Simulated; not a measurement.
# Ti₃Si: one change and its effect

System: Ti₃Si (4 atoms in the cell).
Method of the first run: Kohn-Sham DFT of a periodic cell, r2SCAN, built-in PAW, no spin polarisation.

The structure derives from a Materials Project entry. Text and figures count atoms from 1; the logs count them from 0 in places.

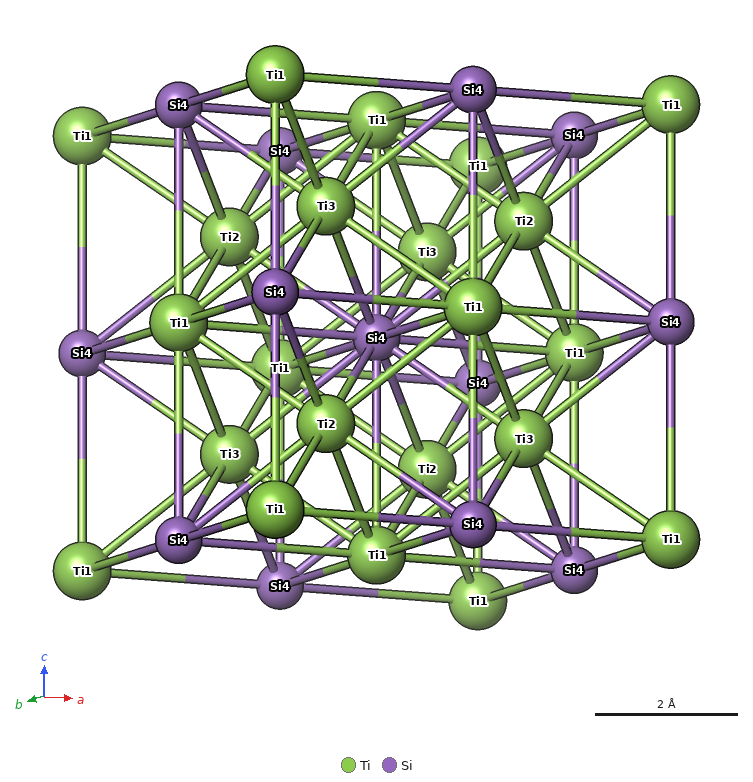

Figure 1. The structure (ball-and-stick view of the cell 4 times as large as that of the calculation, set on its symmetry axes, seen at an oblique angle; atoms are numbered from 1 in the order of the input). Near neighbours in the crystal (not all of them lie inside the picture): Ti has 6 Si at 3.10 Å and 8 Ti at 2.69 Å; Ti has 4 Si at 2.69 Å and 4 Ti at 2.69 Å; Si has 14 Ti at 2.69 to 3.10 Å.

The input, the first run:
```yaml
crystal:
  lattice:
    - [0.0, 3.1018594933, 3.1018594933]
    - [3.1018594933, 0.0, 3.1018594933]
    - [3.1018594933, 3.1018594933, 0.0]
  atoms:
    - { symbol: Ti, position: [0.0, 0.0, 0.0] }
    - { symbol: Ti, position: [0.25, 0.25, 0.25] }
    - { symbol: Ti, position: [0.75, 0.75, 0.75] }
    - { symbol: Si, position: [0.5, 0.5, 0.5] }
hamiltonian:
  xc: r2scan
  pseudopotentials: { kind: paw }
kpoints:
  mp_grid: { grid: [7, 7, 7] }
scf:
  occupations: { method: fermi_dirac, width: 0.05 }
output:
  forces: true
  stress: true
  eigenvalues: true
```

Launched with:
```bash
dft run input.yaml --threads 2 --pin off --max-ram 5632MiB --backend cpu --events-out ev --progress --plain --runs-dir out
```

Hardware: 2 threads of AMD EPYC 7571, 176 GiB of memory available, shared host.

Output, shortened to warnings, some set-up lines, iterations and results (the first run):
```
Basis set: ecut = 500 eV, 1459 PW (Γ), exchange–correlation on 128×128×128 points (64 copies of the dense FFT grid, shifted against one another)
Symmetry: 48 space group operations
k-points: 20 of 343
Initial density: superposition of atomic densities (neutral atoms: chi_scale 0, normalization atom), corrected by the library's trained network
[...]
SCF iter   1: F=—  HF=-8153.305874 eV  |F-HF|=—  |Δ(HF+E_count)|=         —  Δρ=1.50e-2  dr2=1.46e-1  dr2_τ=5.50e-2  ethr=1.77e-3  ⟨swp⟩=4.6  Hψ=2137  notcnv=0
SCF iter   2: F=—  HF=-8153.438087 eV  |F-HF|=—  |Δ(HF+E_count)|=   1.32e-1  Δρ=1.08e-2  dr2=8.88e-2  dr2_τ=7.53e-3  ethr=3.66e-4  ⟨swp⟩=3.0  Hψ=1085  notcnv=0
SCF iter   3: F=—  HF=-8153.433414 eV  |F-HF|=—  |Δ(HF+E_count)|=   4.67e-3  Δρ=4.75e-3  dr2=1.17e-2  dr2_τ=8.32e-4  ethr=2.22e-4  ⟨swp⟩=2.0  Hψ=660  notcnv=0
SCF iter   4: F=—  HF=-8153.434404 eV  |F-HF|=—  |Δ(HF+E_count)|=   9.90e-4  Δρ=2.14e-3  dr2=1.51e-3  dr2_τ=1.23e-4  ethr=2.91e-5  ⟨swp⟩=2.0  Hψ=642  notcnv=0
SCF iter   5: F=—  HF=-8153.435200 eV  |F-HF|=—  |Δ(HF+E_count)|=   7.96e-4  Δρ=5.15e-4  dr2=1.08e-4  dr2_τ=2.91e-6  ethr=3.77e-6  ⟨swp⟩=3.0  Hψ=880  notcnv=0
SCF iter   6: F=—  HF=-8153.435236 eV  |F-HF|=—  |Δ(HF+E_count)|=   3.56e-5  Δρ=7.03e-5  dr2=3.74e-6  dr2_τ=6.92e-8  ethr=2.69e-7  ⟨swp⟩=2.0  Hψ=651  notcnv=0
SCF iter   7: F=—  HF=-8153.435245 eV  |F-HF|=—  |Δ(HF+E_count)|=   9.60e-6  Δρ=2.13e-5  dr2=3.88e-7  dr2_τ=1.30e-8  ethr=9.34e-9  ⟨swp⟩=2.0  Hψ=649  notcnv=0
SCF iter   8: F=-8153.435245 eV  HF=-8153.435245 eV  |F-HF|=1.57e-8  |Δ(HF+E_count)|=   2.03e-8  Δρ=4.80e-6  dr2=2.46e-8  dr2_τ=4.96e-10  ethr=2.50e-10  ⟨swp⟩=5.2  Hψ=1817  …
SCF 1 converged in 8 iterations: F = -8153.435245 eV  dr2 = 2.46e-8
SCF converged after 8 iterations
Free energy (F): -8153.435245 eV
Harris-Foulkes:  -8153.435245 eV  (|F-HF|=1.57e-8)
Internal energy: -8153.371380 eV  (E = F + TS)
E sigma→0 (E₀):  -8153.403313 eV
Entropy (-TS):   -0.063865 eV (-15.966 meV/atom)
Fermi energy:    14.299983 eV
--- Per-component energies (eV) ---
  E_band       = -435.094248
  E_kinetic    = 869.520953
  E_local      = -2538.718403  (includes V_loc(G=0)·N_el)
  E_nonlocal   = 48.900223
  E_hartree    = 1078.450963
  E_xc         = -333.840145
  E_vxc        = -453.847778  (∫ρ·V_xc dr)
  E_paw        = -3692.601276  (= ΣΔE_a)
  E_vpaw       = -547.612019  (= ΣTr[D̂ρ^β])
  E_aug_tail   = 0.000289  (compensation charges beyond the density's cutoff)
  E_vtau       = 29.759923  (kinetic-family band-sum trace: ∫τ·v_τ [+ j·A + Jᵃ·Aᵃ] dr)
  E_ewald      = -3584.247180
  E_core_change = -0.836804  (= ΣΔE_core)
  E_smearing   = -0.063865  (= −TS)
  E_closure    = 0.000000  (closes the sum)
  Σ components = -8153.435245   (vs F -8153.435245, Δ=0.00e0)
--- Forces (eV/Å), atoms counted from 1 ---
  atom   1  Ti    -0.00000000     0.00000000    -0.00000000
  atom   2  Ti     0.00000000    -0.00000000     0.00000000
  atom   3  Ti     0.00000000    -0.00000000     0.00000000
  atom   4  Si    -0.00000000     0.00000000     0.00000000
  max |Σ_I F_I| component: 8.33e-17 eV/Å
--- Stress (GPa, compression-positive) ---
        3.866216       0.000000       0.000000
        0.000000       3.866216      -0.000000
       -0.000000       0.000000       3.866216
  P = ⅓ Tr σ = 3.8662 GPa (38.662 kbar)
```

The input of the second run differs as follows (lines with − go, lines with + come):
```diff
-  xc: r2scan
+  xc: lda
```

How does the second run compare with the first run?

The total energies belong to different methods, so their difference says nothing on which is more stable or more accurate. The pressure goes from 3.87 to −3.99 GPa. The functional changes from r2SCAN to LDA. The SCF takes 6 iterations against 8. The default cutoff goes from 500 to 420 eV with the change. The plane waves at Γ go from 1459 to 1211. On the same kind of shared host the second run took about 0.38 times as long.

Output, shortened to warnings, some set-up lines, iterations and results (the second run):
```
Basis set: ecut = 420 eV, 1211 PW (Γ)
Symmetry: 48 space group operations
k-points: 20 of 343
Initial density: superposition of atomic densities (neutral atoms: chi_scale 0, normalization atom), corrected by the library's trained network
[...]
SCF iter   1: F=—  HF=-7961.096301 eV  |F-HF|=—  |Δ(HF+E_count)|=         —  Δρ=9.22e-3  dr2=8.27e-2  ethr=1.77e-3  ⟨swp⟩=4.3  Hψ=2089  notcnv=0
SCF iter   2: F=—  HF=-7961.088912 eV  |F-HF|=—  |Δ(HF+E_count)|=   7.39e-3  Δρ=3.53e-3  dr2=9.35e-3  ethr=2.07e-4  ⟨swp⟩=1.5  Hψ=663  notcnv=0
SCF iter   3: F=—  HF=-7961.087496 eV  |F-HF|=—  |Δ(HF+E_count)|=   1.42e-3  Δρ=1.17e-3  dr2=7.51e-4  ethr=2.34e-5  ⟨swp⟩=2.0  Hψ=553  notcnv=0
SCF iter   4: F=—  HF=-7961.087350 eV  |F-HF|=—  |Δ(HF+E_count)|=   1.46e-4  Δρ=1.47e-4  dr2=1.41e-5  ethr=1.88e-6  ⟨swp⟩=2.0  Hψ=612  notcnv=0
SCF iter   5: F=—  HF=-7961.087347 eV  |F-HF|=—  |Δ(HF+E_count)|=   3.47e-6  Δρ=4.14e-5  dr2=1.05e-6  ethr=3.51e-8  ⟨swp⟩=2.0  Hψ=610  notcnv=0
SCF iter   6: F=-7961.087346 eV  HF=-7961.087347 eV  |F-HF|=7.74e-8  |Δ(HF+E_count)|=   9.31e-8  Δρ=1.39e-5  dr2=8.00e-8  ethr=2.50e-10  ⟨swp⟩=5.6  Hψ=1895  notcnv=0
SCF 1 converged in 6 iterations: F = -7961.087346 eV  dr2 = 8.00e-8
SCF converged after 6 iterations
Free energy (F): -7961.087346 eV
Harris-Foulkes:  -7961.087347 eV  (|F-HF|=7.74e-8)
Internal energy: -7961.019952 eV  (E = F + TS)
E sigma→0 (E₀):  -7961.053649 eV
Entropy (-TS):   -0.067395 eV (-16.849 meV/atom)
Fermi energy:    13.973500 eV
--- Per-component energies (eV) ---
  E_band       = -398.295706
  E_kinetic    = 868.397634
  E_local      = -2561.244452  (includes V_loc(G=0)·N_el)
  E_nonlocal   = 64.797685
  E_hartree    = 1084.240321
  E_xc         = -348.374052
  E_vxc        = -416.839668  (∫ρ·V_xc dr)
  E_paw        = -3485.652383  (= ΣΔE_a)
  E_vpaw       = -521.871827  (= ΣTr[D̂ρ^β])
  E_aug_tail   = 0.000294  (compensation charges beyond the density's cutoff)
  E_ewald      = -3584.247180
  E_core_change = 1.062182  (= ΣΔE_core)
  E_smearing   = -0.067395  (= −TS)
  E_closure    = -0.000000  (closes the sum)
  Σ components = -7961.087346   (vs F -7961.087346, Δ=0.00e0)
--- Forces (eV/Å), atoms counted from 1 ---
  atom   1  Ti    -0.00000000     0.00000000    -0.00000000
  atom   2  Ti     0.00000000     0.00000000     0.00000000
  atom   3  Ti     0.00000000    -0.00000000     0.00000000
  atom   4  Si    -0.00000000     0.00000000     0.00000000
  max |Σ_I F_I| component: 1.85e-17 eV/Å
--- Stress (GPa, compression-positive) ---
       -3.993720       0.000000       0.000000
        0.000000      -3.993720      -0.000000
       -0.000000      -0.000000      -3.993720
  P = ⅓ Tr σ = -3.9937 GPa (-39.937 kbar)
```

The two runs side by side:

| quantity | the first run | the second run |
| --- | --- | --- |
| outcome | converged | converged |
| free energy per atom (eV) | −2038.3588 | −1990.2718 |
| energy per atom, smearing taken to zero (eV) | −2038.3508 | −1990.2634 |
| gap on the mesh (eV) | 0.00 | 0.00 |
| pressure (GPa) | 3.87 | −3.99 |
| largest force (eV/Å) | 0.000 | 0.000 |
| SCF iterations | 8 | 6 |
| irreducible k-points | 20 | 20 |
| plane waves at Γ | 1459 | 1211 |
| wall time (shared host) | 6.4 s | 2.5 s |
